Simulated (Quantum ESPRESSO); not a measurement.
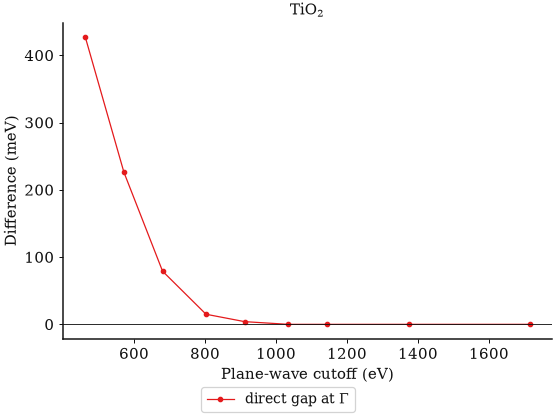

Gaps of TiO₂, space group P1, 6 atoms in the cell, atoms moved at random, drawn with an rms of 0.15 Å (a = 4.60 Å, b = 4.60 Å, c = 2.96 Å, α = 90.00°, β = 90.00°, γ = 90.00°) as the plane-wave cutoff is raised, all else fixed. The plot shows differences from the last run. Method: PBE, PseudoDojo 0.5 SR PBE standard, no spin polarisation, no spin-orbit coupling, 3×3×5 k mesh, Methfessel-Paxton smearing of 0.14 eV (Quantum ESPRESSO).

> How well are these gaps converged with the plane-wave cutoff?

The direct gap at Γ starts +427 meV from the last run and stays within 10 meV of it from 911.6 eV on.

| plane-wave cutoff | direct gap at Γ (eV) |
| --- | --- |
| 462.6 eV | 1.987 |
| 571.4 eV | 1.786 |
| 680.3 eV | 1.639 |
| 802.7 eV | 1.575 |
| 911.6 eV | 1.564 |
| 1034 eV | 1.560 |
| 1143 eV | 1.560 |
| 1374 eV | 1.560 |
| 1714 eV | 1.560 |

The k mesh is coarse (spacing up to 0.46 Å⁻¹), so the values aren't converged. This smearing can shift energies of a crystal with a gap. LDA, GGA and most meta-GGA functionals understate gaps. The cell comes from a database of computed structures, and whether it is the stable form of this composition wasn't checked.

Timing: 9 timed runs behind this (PBE single point; inputs of 6 atoms) took 22 s to 2.5 min of wall time each (median 63 s), on one thread of Arm Neoverse V1. Launch command: `OMP_NUM_THREADS=1 pw.x -in pw.in > pw.out`. The hosts were shared with other jobs. The version of Quantum ESPRESSO was 7.5.
